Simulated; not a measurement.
```cif
data_structure
_symmetry_space_group_name_H-M 'P 1'
_symmetry_Int_Tables_number 1
_cell_length_a 8.5311
_cell_length_b 8.4808
_cell_length_c 6.0118
_cell_angle_alpha 90.000
_cell_angle_beta 134.646
_cell_angle_gamma 90.000
_cell_volume 309.46
loop_
_atom_site_label
_atom_site_type_symbol
_atom_site_fract_x
_atom_site_fract_y
_atom_site_fract_z
_atom_site_occupancy
Ba1 Ba 0.24680 0.50000 0.99580 1
Ba2 Ba 0.74680 0.00000 0.99580 1
Ba3 Ba 0.25320 0.00000 0.00420 1
Ba4 Ba 0.75320 0.50000 0.00420 1
Pb1 Pb 0.25000 0.25000 0.50000 1
Pb2 Pb 0.75000 0.75000 0.50000 1
Pb3 Pb 0.25000 0.75000 0.50000 1
Pb4 Pb 0.75000 0.25000 0.50000 1
O1 O 0.00000 0.27650 0.00000 1
O2 O 0.50000 0.77650 0.00000 1
O3 O 0.00000 0.72350 0.00000 1
O4 O 0.50000 0.22350 0.00000 1
O5 O 0.30740 0.50000 0.55240 1
O6 O 0.80740 0.00000 0.55240 1
O7 O 0.19260 0.00000 0.44760 1
O8 O 0.69260 0.50000 0.44760 1
O9 O 0.00000 0.71500 0.50000 1
O10 O 0.50000 0.21500 0.50000 1
O11 O 0.00000 0.28500 0.50000 1
O12 O 0.50000 0.78500 0.50000 1
```

Space group C2/m; the calculation finds a residual pressure of about 7 GPa at this fixed cell. Spin-orbit coupling, left out here, splits and shifts the levels of such heavy elements, by tenths of an eV up to several eV.

Theory: DFT PBE, scalar-relativistic, plane waves, PAW.

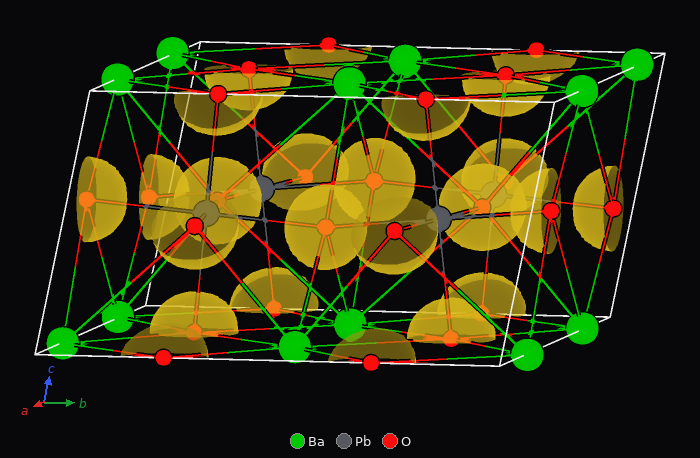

BaPbO3. Density of the Kohn–Sham states from −0.6 to 0.0 eV about the valence-band maximum (the top of the valence band), scaled to one electron a cell: yellow surface at 0.02 1/Å³, in the conventional cell seen slightly off an axis.

Core electrons are frozen (PAW), so the fields are smoothed inside the atomic spheres.

Question: Which atoms and orbitals make up these states?

Answer: Projected on a minimal set of atomic orbitals (Löwdin), they are O 2p (over 95 %).
- In space (atomic cells sized by Bader volumes) the density divides as O about 90 %, Ba little and Pb little.
- Little of the density lies between the atoms' surroundings.

Time and hardware: of two timed runs behind this (inputs of 10 atoms), the shorter took 39 s of wall time and the longer 99 s, on 2 threads of Arm Neoverse N1. Launch command: `dft run input.yaml --threads 2 --pin off --max-ram 4096MiB --backend cpu --events-out ev --progress --plain --runs-dir out`. The hosts were shared with other jobs. The program was a development build.
